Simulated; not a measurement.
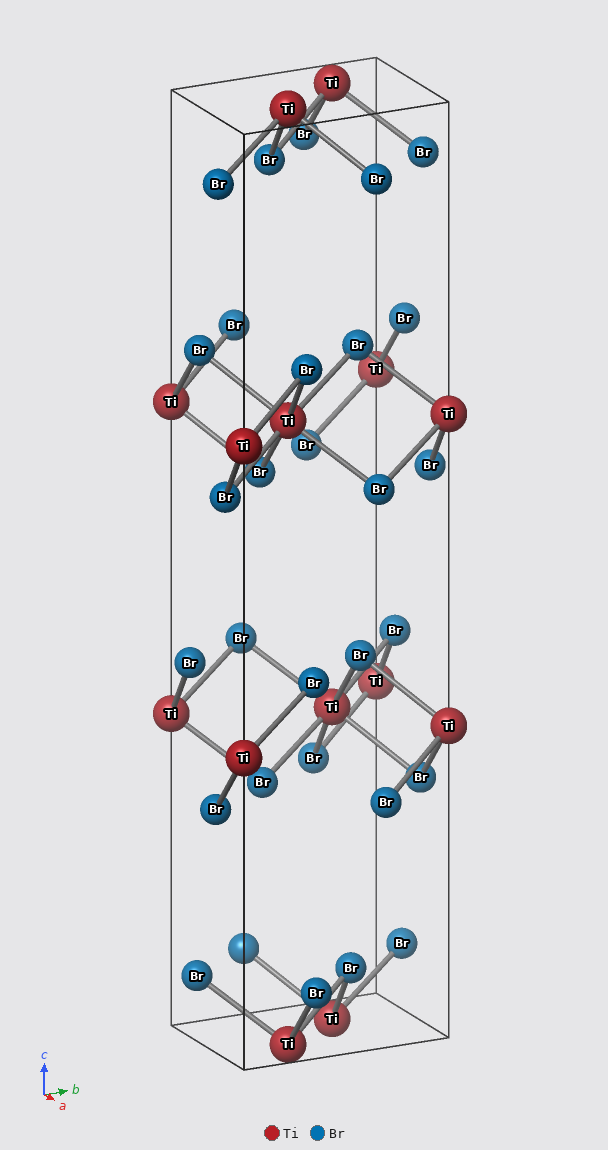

The figure gives a ball-and-stick picture of the atoms, viewed slightly off an axis. The conventional unit cell is drawn as a box.

The composition is TiBr₃.

### What are the neighbours of Br?

Each Br has two Ti in a bent arrangement.

### To which atoms is each Ti bonded?

Each Ti has six Br in an octahedral arrangement.

### Describe the connectivity.

The contacts within bonding distance build TiBr3 layers parallel to (001).

The initial geometry was a structure as deposited in the Crystallography Open Database. Earlier steps of the study may have refined or changed the cell and positions. It went into a calculation with the program.

Run time: a run of the calculation behind this (3 SCF iterations) took 5.5 min (wall time) on one thread of Arm Neoverse V2. Shared host; development build.
